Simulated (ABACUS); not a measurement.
# LaSe: 7 runs along one coordinate

System: LaSe (Fm-3m, 2 atoms in the cell).
Method: Kohn-Sham DFT of a periodic cell, PBE, PseudoDojo NC SR 0.4.1 PBE standard, no spin polarisation (ABACUS 3.10.1).

The 7 runs differ only in the geometry, by an even scaling of the cell at fixed fractional positions. The structure derives from an entry of the Crystallography Open Database.

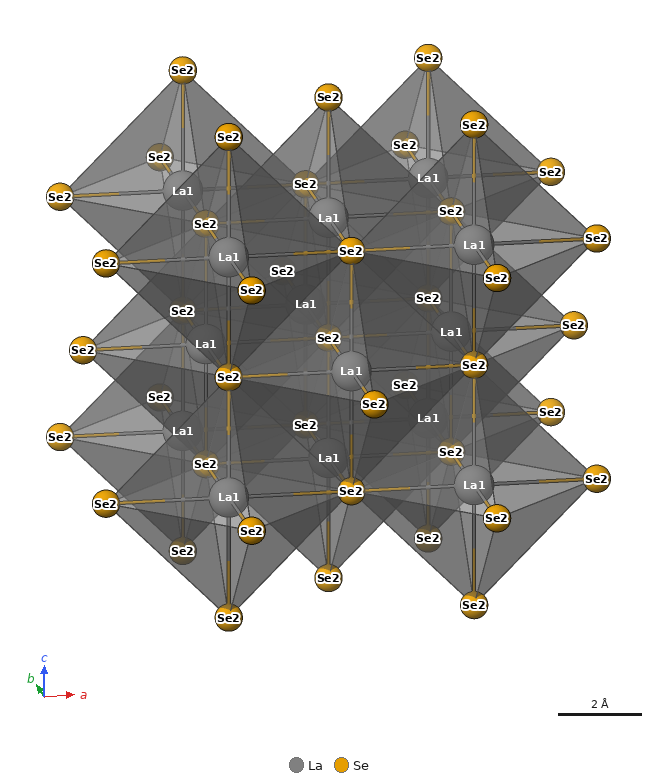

Figure 1. The structure of run 4 (polyhedral view of the cell 4 times as large as that of the calculation, set on its symmetry axes, seen slightly off an axis; polyhedra are completed across the faces of the cell; atoms are numbered from 1 in the order of the input).

### Input file of run 4
```
INPUT_PARAMETERS
suffix              LaSe
calculation         scf
basis_type          pw
pseudo_dir          ./
symmetry            1
dft_functional      pbe
ecutwfc             111
pseudo_rcut         10
nspin               1
nbands              18
ks_solver           dav
smearing_method     fd
smearing_sigma      0.00367493
scf_thr             1e-08
scf_nmax            100
mixing_type         broyden
mixing_beta         0.7
cal_force           1
cal_stress          1
kpar                4
```

### File STRU of run 4
```
ATOMIC_SPECIES
La 138.9055 La.upf
Se 78.9710 Se.upf

LATTICE_CONSTANT
1.8897261246

LATTICE_VECTORS
0.0000000000 3.0300000000 3.0300000000
3.0300000000 0.0000000000 3.0300000000
3.0300000000 3.0300000000 0.0000000000

ATOMIC_POSITIONS
Direct

La
0.0
1
0.0000000000 0.0000000000 0.0000000000 1 1 1

Se
0.0
1
0.5000000000 0.5000000000 0.5000000000 1 1 1
```

### File KPT of run 4
```
K_POINTS
0
Gamma
8 8 8 0 0 0
```

Command:
```bash
OMP_NUM_THREADS=1 mpirun -np 4 abacus > log
```

Run 6 differs from it as follows:
```diff
-0.0000000000 3.0300000000 3.0300000000
-3.0300000000 0.0000000000 3.0300000000
-3.0300000000 3.0300000000 0.0000000000
+0.0000000000 3.0698729936 3.0698729936
+3.0698729936 0.0000000000 3.0698729936
+3.0698729936 3.0698729936 0.0000000000
```

### Results, with one run withheld

| run | volume per atom (Å³) | free energy per atom, from the lowest run given (meV) | pressure (GPa) |
| --- | --- | --- | --- |
| 1 | 26.149 | 46.14 | 6.97 |
| 2 | 26.705 | 25.42 | 4.97 |
| 3 | 27.262 | 11.27 | 3.18 |
| 4 | 27.818 | 3.00 | 1.58 |
| 5 | 28.374 | 0.00 | 0.14 |
| 6 | 28.931 | ? | ? |
| 7 | 29.487 | 7.69 | −2.31 |

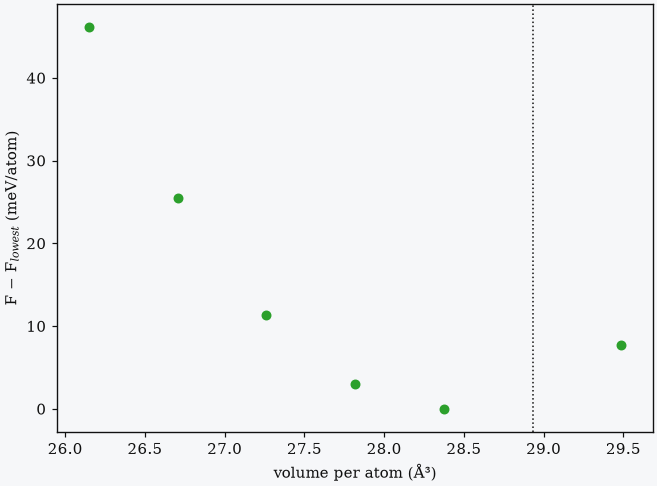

Figure 2. Free energy per atom of the runs given; the dotted line marks run 6.

Estimate the energy of run 6 from the others.

A cubic polynomial in V^(−2/3) (the Birch–Murnaghan form), fitted to the 6 runs given, misses them by at most 0.01 meV per atom. With x = V^(−2/3) − 0.10950 Å⁻², it reads F = 5.6063 + 5207.7 x + 1.21e+06 x² + 3.2315e+06 x³ (meV per atom). At run 6 it gives 1.73 meV per atom, and the run itself gives 1.73. The slope of the fit gives a pressure −dF/dV of −1.13 GPa there, and the run prints −1.15 GPa. The fit has its minimum at 28.440 Å³ per atom, where V d²F/dV² gives 68.6 GPa: the bulk modulus at this level, since symmetry fixes the shape and the positions.

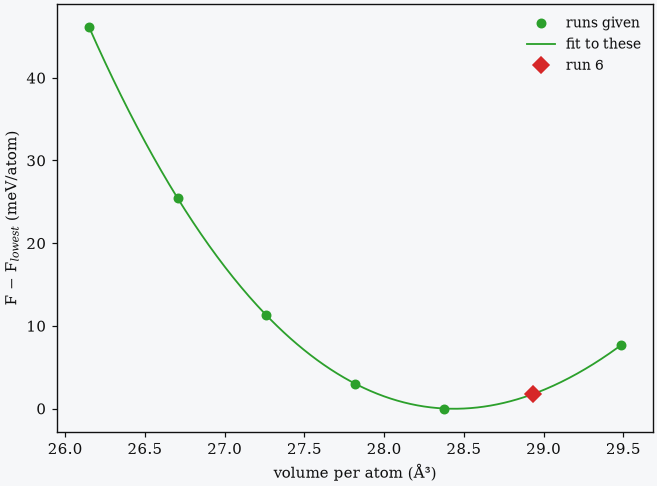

Figure 3. The fit and the withheld run.

### Some lines of the output (run 6)
```
[...]
                          Volume (Bohr^3) = 390.47
                             Volume (A^3) = 57.8616
 E_Fermi        0.8774085411         11.9377556328
 E_Fermi        0.8795164769         11.9664355709
 E_Fermi        0.8833706424         12.0188741825
 E_Fermi        0.8832705098         12.0175118084
 E_Fermi        0.8837574911         12.0241375298
 E_Fermi        0.8838404890         12.0252667740
 E_KS(sigma->0) -312.9779956682      -4258.2840897068
 E_Fermi        0.8838233517         12.0250336080
 final etot is -4258.2903218 eV
 EFERMI = 12.025033608 eV
 TOTAL-PRESSURE: -11.489457 KBAR
 !FINAL_ETOT_IS -4258.2903218156934599 eV
```

Run times: 7 timed runs behind this (PBE equation of state; inputs of 2 atoms) took 19 to 24 s of wall time each (median 23 s), on 4 MPI ranks of Intel Xeon Platinum 8488C (Sapphire Rapids). The hosts were shared, so the times are rough.
